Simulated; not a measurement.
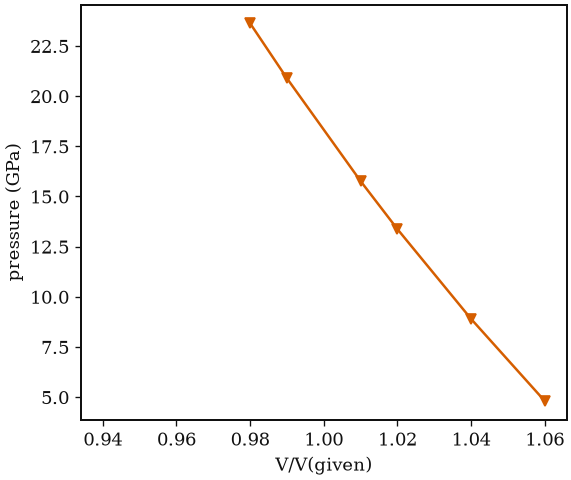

The picture above shows the pressure against V/V(given) for HfB, space group Fm-3m (No. 225).

Starting cell:
```
CELL_PARAMETERS angstrom
0.00000 2.31000 2.31000
2.31000 0.00000 2.31000
2.31000 2.31000 0.00000
ATOMIC_POSITIONS crystal
Hf 0.50000 0.50000 0.50000
B 0.00000 0.00000 0.00000
```

Method: periodic Kohn-Sham DFT of a crystal at fixed atoms, scaled to the stated factor times the given cell; pressure positive in compression. Level: LDA.

method all-electron PAW; relativity scalar; k mesh 15×15×15; occupations Fermi–Dirac; smearing width 0.05 eV; nucleus Gaussian.

V(given) is 12.33 Å³/atom.

The points at V/V(given) 0.94 and 0.96 are left out of the plot. What values does the calculation give there?

```json
{"V/V(given)": "0.94", "pressure (GPa)": "35.9"}
{"V/V(given)": "0.96", "pressure (GPa)": "29.5"}
```

Limits of the calculation: no spin-orbit coupling on heavy atoms; the volumes run don't bracket the minimum of the energy, so any equilibrium value is extrapolated.

Timing: 8 timed runs behind this (inputs of 2 atoms) took 14 to 15 s of wall time each (median 14 s), on one thread of Intel Xeon Platinum 8488C (Sapphire Rapids). The hosts were shared, and the program was a development build.
